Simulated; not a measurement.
Read the following structure.

```
CELL_PARAMETERS angstrom
4.53198 0.00000 0.00000
0.00000 4.53198 0.00000
0.00000 0.00000 6.65147
ATOMIC_POSITIONS crystal
In 0.50000 0.00000 0.25000
In 0.00000 0.50000 0.25000
Au 0.00000 0.00000 0.00000
In 0.00000 0.50000 0.75000
In 0.50000 0.00000 0.75000
Au 0.50000 0.50000 0.50000
```

Question: What would you see if this were drawn?

Answer: It has the composition In₂Au. It belongs to space group I4/mmm (No. 139) and has a body-centred tetragonal lattice. Content of the cell: 4 In, 2 Au (Z = 2).

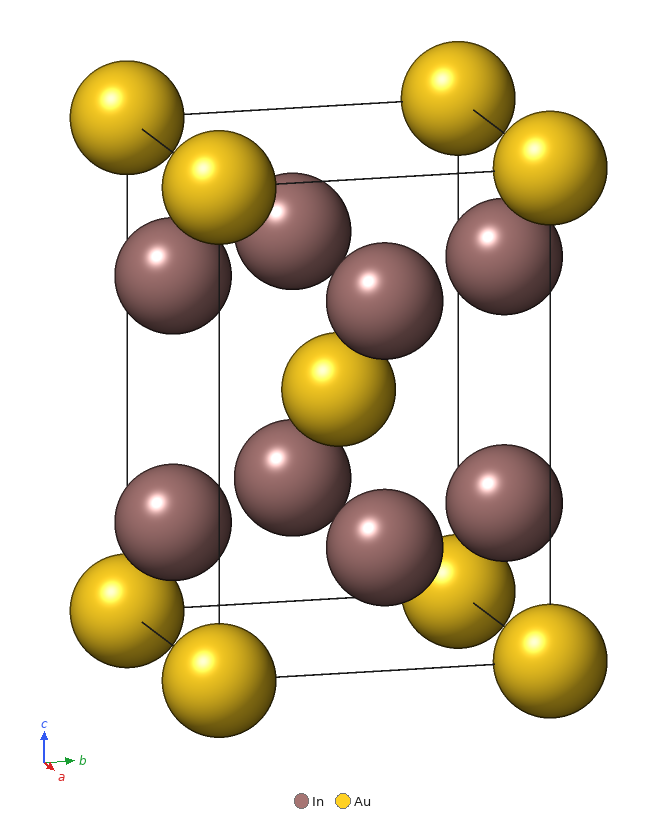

Structure drawing (spheres-only), viewed slightly off an axis. One conventional unit cell is framed, with atoms on its boundary repeated.

It goes back to a structure based on an entry of the Crystallography Open Database. It was relaxed with the program, DFT PBEsol, scalar-relativistic, plane waves, PAW under a constraint or pressure on the cell, so some stress remains.

Time and hardware: the PBEsol cell relaxation behind this (6 atoms in its input) needed 2.6 min (wall time) on one thread (processor not recorded). Launch command: `dft run input.yaml --threads 1 --pin off --max-ram 1331MiB --backend cpu --events-out ev --progress --plain --runs-dir out`. The program was a development build.
